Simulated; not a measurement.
Co₃H (slab)

The calculation's input:

```
crystal:
  lattice:
    - [2.4564222521, 0.0, 0.0]
    - [-1.228211126, 2.1273240727, 0.0]
    - [0.0, 0.0, 22.9694135642]
  atoms:
    - { symbol: Co, position: [0.3333333333, 0.6666666667, 0.3700573363], spin: 1.94 }
    - { symbol: Co, position: [0.6666666667, 0.3333333333, 0.455137967], spin: 1.89 }
    - { symbol: Co, position: [0.3333333333, 0.6666666667, 0.5402158568], spin: 1.94 }
    - { symbol: H, position: [0.3333333333, 0.6666666667, 0.6090029852], spin: 1.0 }
basis:
  ecutwfc: 420
kpoints:
  mp_grid: { grid: [12, 12, 1] }
hamiltonian:
  xc: pbesol
scf:
  occupations: { method: gaussian, width: 0.1 }
output:
  forces: true
  eigenvalues: true
  populations: true
  write_density: true
  write_potential: true
  elf: true
  volumetric_format: npy
magnetization:
  spin_polarized: true
relax:
  adjacent_minimum: "off"
  f_tol: 0.03
  max_steps: 70
  constraints: [{ sites: [0] }]
efield:
  axis: 3
  dipole_correction: true
  ramp_width: 0.04
```

Launched as:

```sh
dft run input.yaml --threads 1 --pin off --max-ram 2560MiB --backend cpu --events-out ev --progress --plain --runs-dir out
```

The fields are those of the relaxed geometry.

Spin-polarised.

Level of theory: DFT PBEsol, scalar-relativistic, plane waves, PAW.

The density is the valence pseudo-density of a PAW calculation; it isn't the true density close to the nuclei.

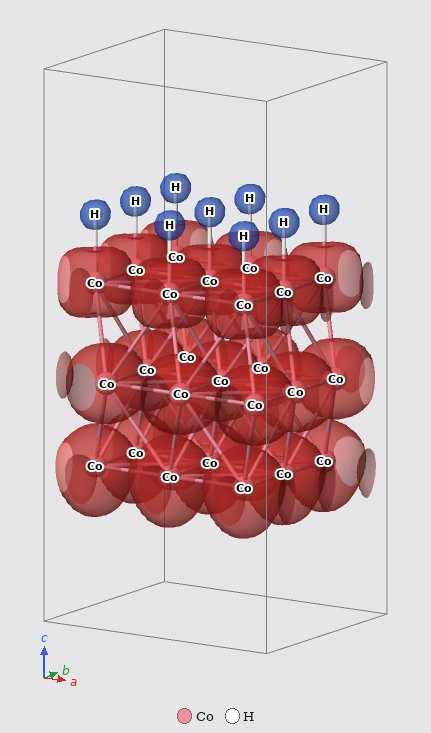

Figure 1. Isosurfaces of the magnetisation density (up minus down) at +0.06 (red) and −0.06 e/Å³ (blue), seen slightly off an axis. Sticks mark near contacts.

Question: Describe the spin distribution.

Answer: The largest spin moments sit on Co: +1.7 μB, +1.5 μB and +0.9 μB in one cell of 4 atoms: parallel main moments (a ferromagnetic arrangement) in this solution. The cell of the calculation (4 atoms) carries 4.1 μB of net spin moment.

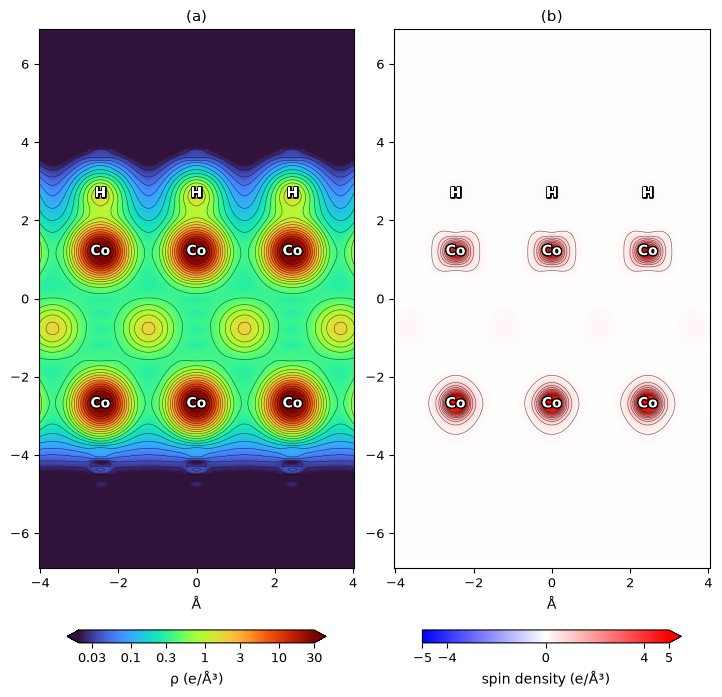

Figure 2. (a) valence charge density (pseudo); (b) spin density on the (11̄0) plane of the calculation cell, a cut from vacuum to vacuum.

Question: Interpret the plot.

Answer:
- Atoms in the plane: Co and H.
- Atoms just off the plane (Co, 0.7 Å away) can leave unmarked features too.
- Co–H (1.48 Å): the density is about 1.7 e/Å³ at the midpoint.
- Co–Co (2.46 Å): ρ is about 0.36 e/Å³ halfway.
- The density dies away to nearly zero in the vacuum.

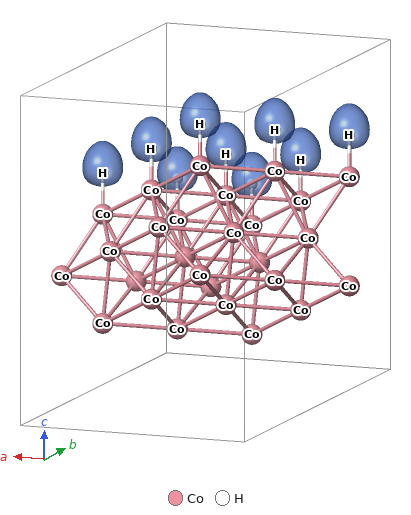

Figure 3. Isosurface of the electron localisation function at 0.85 (blue), seen at an oblique angle. Core shells and regions of very low density are left out. Sticks mark near contacts.

Question: Where are the electrons localised?

Answer: The surface consists of one region around a hydrogen nucleus, counted in one cell of 4 atoms. Counts are for one cell; the picture repeats the cell along the surface. Profiles from the grid: Co–H (1.48 Å): the ELF climbs to about 1 towards the hydrogen. Co–Co (2.39 Å): the ELF is about 0.25 at the midpoint; no shared electron pair shows on this line.

Question: Does the calculation give a band gap?

Answer: It is metallic or semimetallic at this level of theory: no gap opens.

The PBEsol relaxation behind this (4 atoms in its input) took 85 s of wall time on one thread of Intel Xeon at 2.7 GHz, with a peak memory of 0.48 GiB. The host was shared, and the program was a development build.
